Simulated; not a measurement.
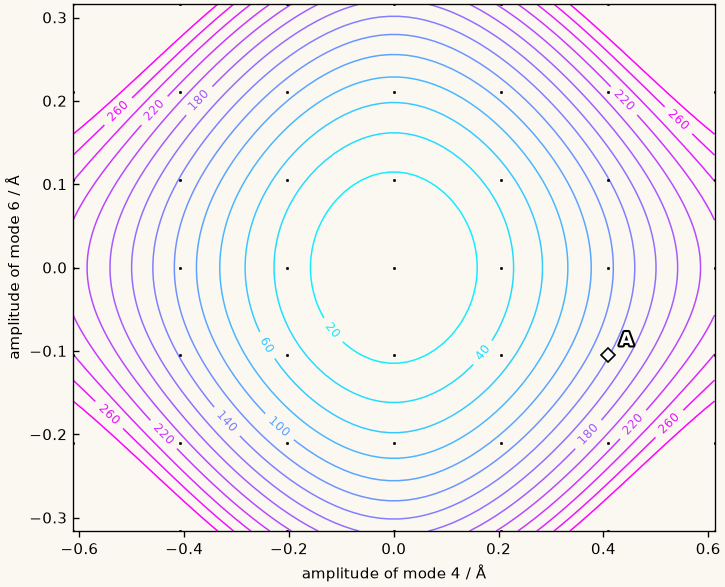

Na (I4/mmm, No. 139; 2 atoms in the cell). The energy is mapped over two normal modes frozen in (zone-centre modes of the 2-atom cell of this scan, which folds in the wave vector (1/2, 1/2, 1/2) of the primitive cell). First axis: amplitude of mode 4 (97 cm⁻¹), largest displacement. Second axis: amplitude of mode 6 (133 cm⁻¹), largest displacement. Nothing is relaxed (the cell and all other modes fixed). Grid: 7 × 7 points; 16 points were computed and 33 follow by symmetry. Points are written as (first, second). Energies are in meV per cell, from the lowest grid point. The calculation used DFT PBEsol, scalar-relativistic, plane waves, PAW. Settings: cutoff 520 eV, k-mesh 12×12×10 in the order of the run's cell vectors, gaussian smearing 0.15 eV, no spin polarisation.

Drawn: contour lines labelled in meV (none above 280), dots at the grid points, the point A. Between grid points the surface is interpolated.

**Which way does the force act at A, and how strong is it?**

A, at (0.408 Å, −0.105 Å), is not a stationary point. The computed force is 500 meV for each Å towards smaller values of the first coordinate and 450 meV for each Å towards larger values of the second coordinate.

Cost: the run behind this (2 atoms in its input) needed 5.3 min of wall time on one thread of Arm Neoverse V1. Launch command: `dft run input.yaml --threads 1 --pin off --max-ram 2048MiB --backend cpu --events-out ev --progress --plain --runs-dir out`. The host was shared, and the program was a development build.
